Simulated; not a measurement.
System: ZnSe, space group P6_3mc (No. 186).

The given structure:
```yaml
crystal:
  lattice:
    - [3.99890, 0.00000, 0.00000]
    - [-1.99940, 3.46310, 0.00000]
    - [0.00000, 0.00000, 6.57070]
  atoms:
    - { symbol: Zn, position: [0.33333, 0.66667, 0.00050] }
    - { symbol: Zn, position: [0.66667, 0.33333, 0.50050] }
    - { symbol: Se, position: [0.33333, 0.66667, 0.37450] }
    - { symbol: Se, position: [0.66667, 0.33333, 0.87450] }
```

Method: volume, enthalpy and cell of a crystal along a series of hydrostatic pressures at zero temperature, keeping its symmetry; changes are against the given cell; the k mesh follows the cell and the gap; plane waves with PAW datasets, Γ-centred k mesh. Level: r2SCAN, no spin polarisation.

wave cutoff 500 eV; occupations Gaussian; k mesh at zero pressure 12×12×4; smearing width at zero pressure 0.02 eV.

Predict the volume change against applied pressure. The applied pressure takes the values −3, 0, 3, 8, 15, 30, 60 GPa.

The volume change falls from 5.31 % at applied pressure −3 GPa to −32.53 % at 60 GPa.

| applied pressure (GPa) | volume change (%) |
| --- | --- |
| −3 | 5.31 |
| 0 | 0.00 |
| 3 | −4.10 |
| 8 | −9.40 |
| 15 | −14.92 |
| 30 | −22.92 |
| 60 | −32.53 |

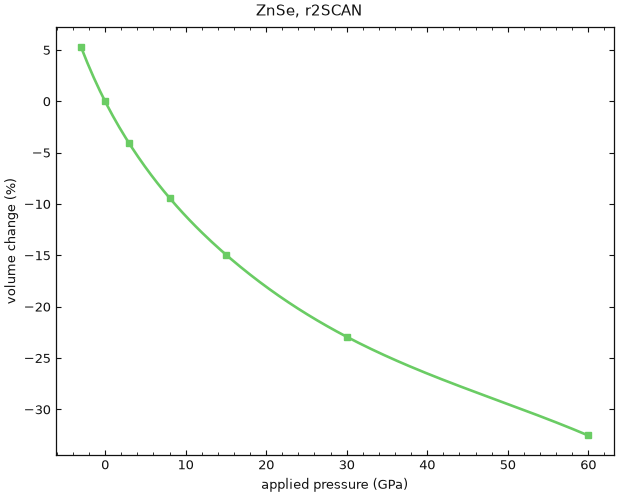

Run times: 7 timed runs behind this (inputs of 4 atoms) took 49 s to 1.9 min of wall time each (median 75 s), on one thread of Intel Xeon 6975P-C (Granite Rapids). For example: r2SCAN cell relaxation, 49 s. Launch command: `dft run input.yaml --threads 1 --pin off --max-ram 2560MiB --backend cpu --events-out ev --progress --plain --runs-dir out`. The hosts were shared, and the program was a development build.
